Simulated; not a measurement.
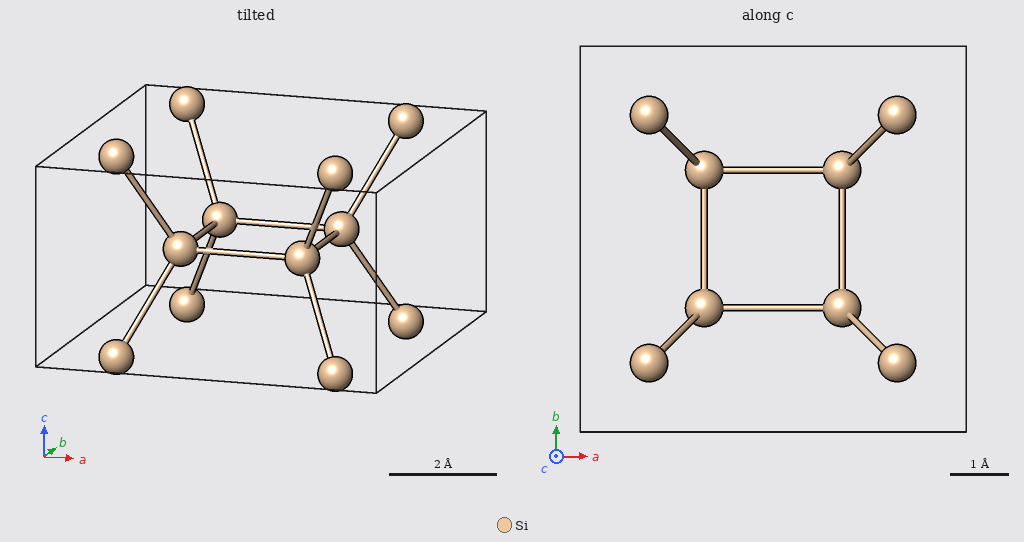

Crystal structure, ball-and-stick style, seen slightly off an axis and along the c axis. The parallelepiped is the conventional unit cell.

Si, space group I4/mmm (No. 139), a = 6.692 Å, b = 6.692 Å, c = 3.861 Å, α = 90.00°, β = 90.00°, γ = 90.00°. The model was built from a structure listed in the Materials Project. Earlier steps of the study may have refined or changed the cell and positions. It was run through an electronic-structure code as a DFT input.

This one geometry was computed with an electronic-structure code (DFT, plane waves, PAW) at three levels of theory: r2SCAN, PBE and LDA.

Q: Which level gives the highest pressure at this volume, and what does that say about its equilibrium volume?

A: Highest: PBE (0.0 GPa), which points to the largest equilibrium volume. Lowest, with the smallest volume: LDA (-3.1 GPa). Levels within 0.5 GPa of each other can't be told apart.

Q: How does the band gap change with the level of theory?

A: LDA: a gap of 0.15 eV, indirect; PBE: a gap of 0.26 eV, indirect; r2SCAN: a gap of 0.44 eV, indirect.

Q: Collect the results in a table.

A:
| level | cutoff (eV) | k-mesh of the run's cell | gap (eV) | pressure (GPa) |
| --- | --- | --- | --- | --- |
| r2SCAN | 500 | 10×10×10 | 0.44 | -1.3 |
| PBE | 420 | 10×10×10 | 0.26 | 0.0 |
| LDA | 420 | 10×10×10 | 0.15 | -3.1 |

Gaps are taken on the k-mesh, the band path or extra points of each run.

Wall times with 4 atoms in the input: LDA single point, 2 min; PBE single point, 2 min; r2SCAN single point, 3.3 min. They ran on one thread of Intel Xeon at 2.5 GHz (Skylake/Cascade Lake). Launch command: `dft run input.yaml --threads 1 --pin off --max-ram 2560MiB --backend cpu --events-out ev --progress --plain --runs-dir out`. Each time covers all that its run computed. The hosts were shared with other jobs. The program was a development build.
